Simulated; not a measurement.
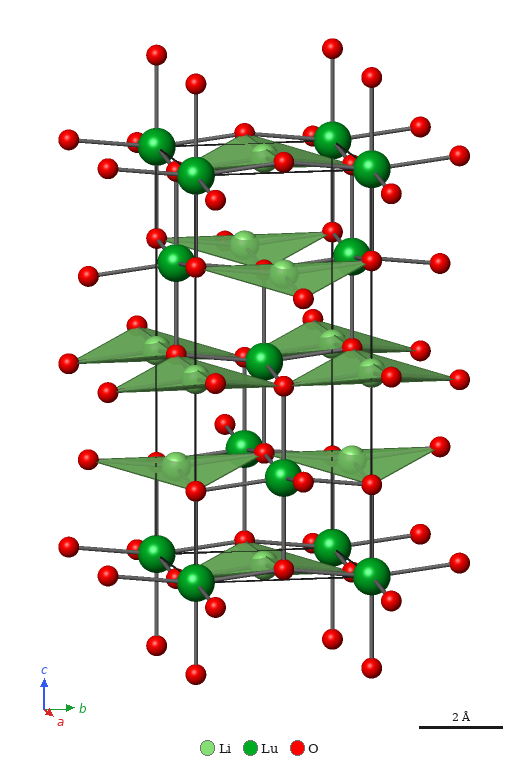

View slightly off an axis, drawn as a polyhedral model. Atoms at the boundary of the conventional unit cell (the box) are drawn once for each face, edge or corner they touch. Some atoms of the next cells are drawn as well.

LiLuO2, space group I4_1/amd (No. 141), a = 4.355 Å, b = 4.355 Å, c = 9.982 Å, α = 90.00°, β = 90.00°, γ = 90.00°. The cell started as a structure listed in the Materials Project. Earlier steps of the study, as a rule a relaxation of our own, may have changed the cell and positions, so they can lie some per cent off the listed ones. The program was used for an electronic-structure calculation on it.

This one geometry was computed with an electronic-structure code (DFT, plane waves, PAW) at five levels of theory: PBE0, HSE06, PBE, PBE with spin-orbit coupling and r2SCAN. It was relaxed beforehand with r2SCAN.

**Which level gives the highest pressure at this volume, and what does that say about its equilibrium volume?**

Highest: PBE (3.5 GPa) and PBE with spin-orbit coupling (3.2 GPa), which points to the largest equilibrium volume. Lowest, with the smallest volume: r2SCAN (0.0 GPa). Levels within 0.5 GPa of each other can't be told apart.

**How does the band gap change with the level of theory?**

PBE with spin-orbit coupling: a gap of 3.85 eV, direct; PBE: a gap of 4.01 eV, direct; r2SCAN: a gap of 4.62 eV, direct; HSE06: a gap of 5.89 eV, direct; PBE0: a gap of 6.61 eV, direct.

**Collect the results in a table.**

| level | cutoff (eV) | k-mesh of the run's cell | gap (eV) | pressure (GPa) |
| --- | --- | --- | --- | --- |
| PBE0 | 420 | 6×6×6 | 6.61 | 1.0 |
| HSE06 | 420 | 6×6×6 | 5.89 | 1.0 |
| PBE | 420 | 8×8×8 | 4.01 | 3.5 |
| PBE with spin-orbit coupling | 420 | 8×8×8 | 3.85 | 3.2 |
| r2SCAN | 500 | 8×8×8 | 4.62 | 0.0 |

Gaps are taken on the k-mesh, the band path or extra points of each run.

Cost: 5 timed runs behind this (inputs of 8 atoms) took 8.2 s to 3.7 min of wall time each (median 44 s), on 4 threads of Arm Neoverse V2. Of these: PBE band structure, 8.2 s; r2SCAN single point, 11 s; HSE06 single point, 3.6 min; PBE0 single point, 3.7 min. Launch command: `dft run input.yaml --threads 4 --pin off --max-ram 5529MiB --backend cpu --events-out ev --progress --plain --runs-dir out`. The times give a sense of scale, and aren't a controlled comparison. The hosts were shared, and the program was a development build.
